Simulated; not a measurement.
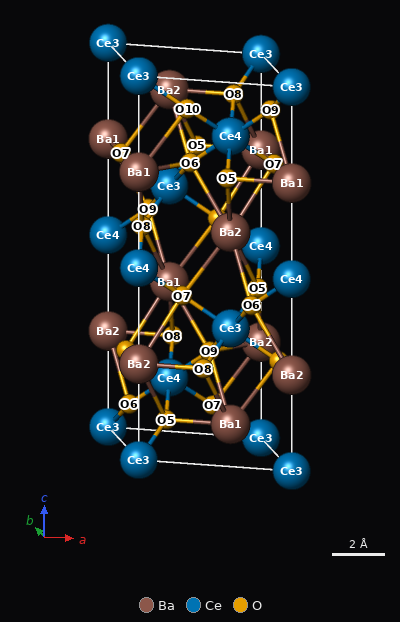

Fig. 1: The structure as given in the input (ball-and-stick view of the cell 3 times as large as that of the calculation, set on its symmetry axes, seen slightly off an axis; atoms are numbered from 1 in the order of the input). An atom can appear more than once, as a periodic image.

# Single-point calculation of BaCeO$_{3}$

- system: BaCeO$_{3}$ (R-3c, 10 atoms in the cell)
- method: DFT, PBE, dispersion d3bjatm, plane waves, PAW, Ueff = 5 eV on Ce f; Ueff = 5.5 eV on O p

The structure derives from an entry of the Crystallography Open Database. The run did not end well. Figures and captions count atoms from 1; the log counts them from 0 in places.

Input:
```yaml
crystal:
  lattice:
    - [3.1536557268, 1.8207639828, 5.1061898354]
    - [-3.1536557268, 1.8207639828, 5.1061898354]
    - [0.0, -3.6415279656, 5.1061898354]
  atoms:
    - { symbol: Ba, position: [0.75, 0.75, 0.75] }
    - { symbol: Ba, position: [0.25, 0.25, 0.25] }
    - { symbol: Ce, position: [0.0, 0.0, 0.0] }
    - { symbol: Ce, position: [0.5, 0.5, 0.5] }
    - { symbol: O, position: [0.3284374353, 0.1715625647, 0.75] }
    - { symbol: O, position: [0.1715625647, 0.75, 0.3284374353] }
    - { symbol: O, position: [0.75, 0.3284374353, 0.1715625647] }
    - { symbol: O, position: [0.6715625647, 0.8284374353, 0.25] }
    - { symbol: O, position: [0.8284374353, 0.25, 0.6715625647] }
    - { symbol: O, position: [0.25, 0.6715625647, 0.8284374353] }
  symmetry: { detect: false }
basis:
  ecutwfc: 420
kpoints:
  mp_grid: { grid: [9, 9, 9] }
hamiltonian:
  xc: pbe
  hubbard:
    sites: [{ species: Ce, l: f, u_eff: 5.0 }, { species: O, l: p, u_eff: 5.5 }]
  dispersion: d3bjatm
scf:
  occupations: { method: gaussian, width: 0.02 }
output:
  forces: true
  eigenvalues: true
  stress: true
```

Run as:
```bash
dft run input.yaml --threads 8 --pin off --max-ram 14336MiB --backend cpu --events-out ev --progress --plain --runs-dir out
```

What the program printed:
```
Ba: projections on atomic orbitals take those of the free atom [Kr 4d10] 5s2 5p6 6s2, of charge +0.00 (hamiltonian.pseudopotentials.projection_atoms); the dataset's partial waves leave at most 9.7e-6 of an orbital's norm unspanned inside its sphere
Ce: projections on atomic orbitals take those of the free atom [Kr 4d10] 4f1 5s2 5p6 5d1 6s2, of charge +0.00 (hamiltonian.pseudopotentials.projection_atoms); the dataset's partial waves leave at most 1.4e-5 of an orbital's norm unspanned inside its sphere
O: projections on atomic orbitals take those of the free atom [He] 2s2 2p4, of charge +0.00 (hamiltonian.pseudopotentials.projection_atoms); the dataset's partial waves leave at most 1.9e-8 of an orbital's norm unspanned inside its sphere
band count auto-derived: 59, from the close of a first SCF at 50 (N_el = 80.0; filled up to band 40; 50 by the electrons, moments and atoms)
Engine: dft, x86_64-unknown-linux-gnu
Pseudopotentials: kind: paw
Pseudopotential: Ba, paw, valence charge 10, recommended cutoff 420 eV (normal), Ba.paw
Pseudopotential: Ce, paw, valence charge 12, recommended cutoff 420 eV (normal), Ce.paw
Pseudopotential: O, paw, valence charge 6, recommended cutoff 420 eV (normal), O.paw
Functional definition: PBE
  parameter kappa = 0.804
  parameter beta = 0.06672455060314922
  exchange = pbe_x(kappa = kappa, mu = beta*pi^2/3)
  correlation = pbe_c(beta = beta)
Crystal: 10 atoms, lattice volume = 175.920 Å³
Basis set: ecut = 420 eV, 3473 PW (Γ), exchange–correlation on 90×90×90 points (8 copies of the dense FFT grid, shifted against one another)
Bands: 50, of which v1, the nominal top of the filled ones, is band 40 counted from 1 (39 counted from 0)
Symmetry: 1 space group operations
k-points: 365 of 729 (time reversal used)
Non-local potential: Ba, projectors of the file, l = 0: 3, l = 1: 2, l = 2: 2, l = 3: 2
Non-local potential: Ce, projectors of the file, l = 0: 3, l = 1: 2, l = 2: 2, l = 3: 3
Non-local potential: O, projectors of the file, l = 0: 2, l = 1: 2, l = 2: 1
PAW form: soft (Blöchl's): semilocal exchange-correlation on the pseudo side does not see the compensation charge
PAW one-centre angular grid: Ba, 194 points (default); XC on 64 Gauss nodes
PAW one-centre angular grid: Ce, 590 points (default); XC on 64 Gauss nodes
PAW one-centre angular grid: O, 110 points (default); XC on 64 Gauss nodes
Initial density: superposition of atomic densities (chi_scale 0.1, normalization cell, long waves of neutral atoms under a Hubbard term (reshape's long-wave potential 0.00 eV rms, cloud 2.81 Å wide))
Initial wavefunctions: pseudopotential atomic-orbital guess
Functional: x = pbe(κ = 0.804, μ = 0.2195149727645171), c = pbe(β = 0.06672455060314922)
SCF iter   1: F=—  HF=-28462.653680 eV  |F-HF|=—  |Δ(HF+E_count)|=         —  Δρ=1.45e-1  dr2=2.34e1  ethr=3.10e-3  ⟨swp⟩=13.4  Hψ=111904  notcnv=0
preconditioner: auto → Resta (q_TF=auto, 2.393 Å⁻¹)  ε∞=4.0  [insulator: Δε(μ)=4.674 eV  Ē_g=13.707 eV  σ=0.020 eV  W_gap=1.00  n_scr=50 (ndim 8)  ℏωp=23.8 eV  f_vac=0.001  D(μ)=0.00/eV (n_scr^D=0)  ε∞_Penn≈4.0]
SCF iter   2: F=—  HF=-28456.901415 eV  |F-HF|=—  |Δ(HF+E_count)|=    5.75e0  Δρ=6.77e-2  dr2=3.48e0  ethr=3.10e-3  ⟨swp⟩=17.3  Hψ=162634  notcnv=0  defer=2506
SCF iter   3: F=—  HF=-28456.799998 eV  |F-HF|=—  |Δ(HF+E_count)|=   1.01e-1  Δρ=2.29e-2  dr2=7.62e-1  ethr=3.10e-3  ⟨swp⟩=10.3  Hψ=64228  notcnv=0  defer=2529
SCF iter   4: F=—  HF=-28456.766652 eV  |F-HF|=—  |Δ(HF+E_count)|=   3.33e-2  Δρ=7.63e-3  dr2=7.54e-2  ethr=9.52e-4  ⟨swp⟩=9.0  Hψ=64315  notcnv=0  defer=3245
SCF iter   5: F=—  HF=-28456.804305 eV  |F-HF|=—  |Δ(HF+E_count)|=   3.77e-2  Δρ=4.46e-3  dr2=3.48e-2  ethr=9.43e-5  ⟨swp⟩=8.4  Hψ=57905  notcnv=0  defer=3170
SCF iter   6: F=—  HF=-28456.809730 eV  |F-HF|=—  |Δ(HF+E_count)|=   5.42e-3  Δρ=2.63e-3  dr2=1.34e-2  ethr=4.34e-5  ⟨swp⟩=10.9  Hψ=71813  notcnv=0  defer=3136
```

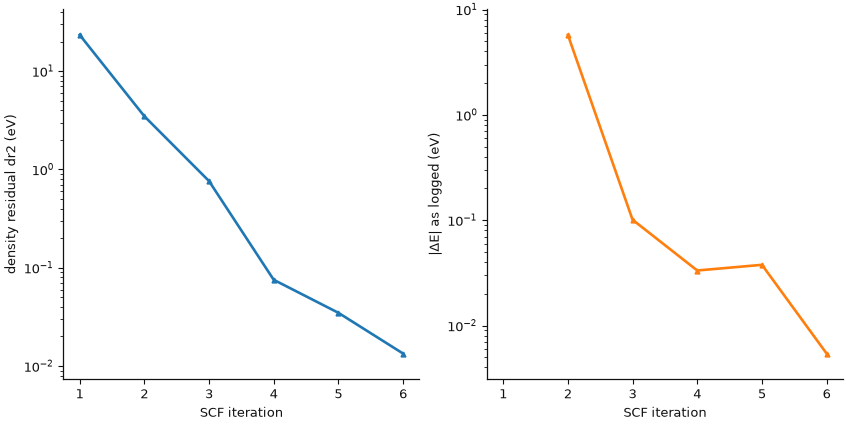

Fig. 2: Convergence of the self-consistent field: density residual dr2 and size of the energy change against the SCF iteration. The run ended after 6 iterations.

```
Error: SIGTERM received: cancelled by the caller after 6 completed SCF iterations
```

Outcome:

```csv
quantity,value
outcome,stopped at the time limit
space group (tolerance 0.01 Å),R-3c (167)
hardware,"8 threads of Intel Xeon @ 2.50GHz (Skylake/Cascade Lake), 32 GiB of memory available, shared host"
wall time,47 s (CPU time 6.1 min)
peak memory,3.6 GiB
```

Diagnosis:

Settings chosen away from the usual ones: crystal.symmetry set to {"detect": false}; kpoints.mp_grid.grid set to [9, 9, 9] (from [6, 6, 6]); hamiltonian.dispersion set to d3bjatm. The run was cut off by its time limit, so the output is incomplete.
